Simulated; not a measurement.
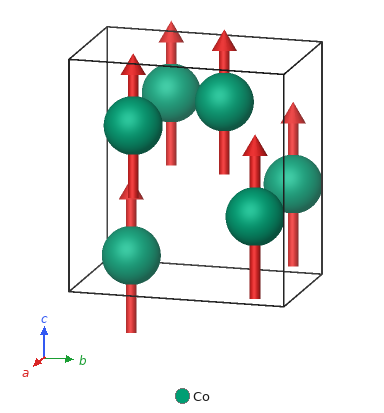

Spheres-only representation of a periodic structure, projected slightly off an axis. The simulation cell is drawn as a box. Arrows are the site magnetic moments above 0.25 μB; longer means larger, and red and blue are up and down (without spin-orbit coupling the axis itself is arbitrary).

This is the state reached for Co. Electronic-structure method: DFT PBEsol, scalar-relativistic, plane waves, PAW. Parameters: plane waves up to 420 eV, 14×8×8 k-mesh, Gaussian smearing of 0.15 eV, collinear spins.

> Name the magnetic order and give the moments.

Ferromagnetic (within this cell). Site moments: 4 Co +1.1 to +1.5 μB. The net spin moment of the whole cell is 5.2 μB.

Provenance: a structure listed in the Materials Project. The cell was then strained or its atoms displaced on purpose. The program was used for an electronic-structure calculation on it.

At this level of theory the cell isn't at rest (compressed, at 65 GPa and force components up to 13.6 eV/Å), so its distances can differ from those at equilibrium, the more so the softer the solid, and its magnetic state may change on relaxation.

Run time: the PBEsol single point behind this (4 atoms in its input) needed 3 min on one thread of Intel Xeon 6975P-C (Granite Rapids), with a peak memory of 1.4 GiB. Command: `dft run input.yaml --threads 1 --pin off --max-ram 2560MiB --backend cpu --events-out ev --progress --plain --runs-dir out`. The host was shared, so the time is rough. The program was a development build.
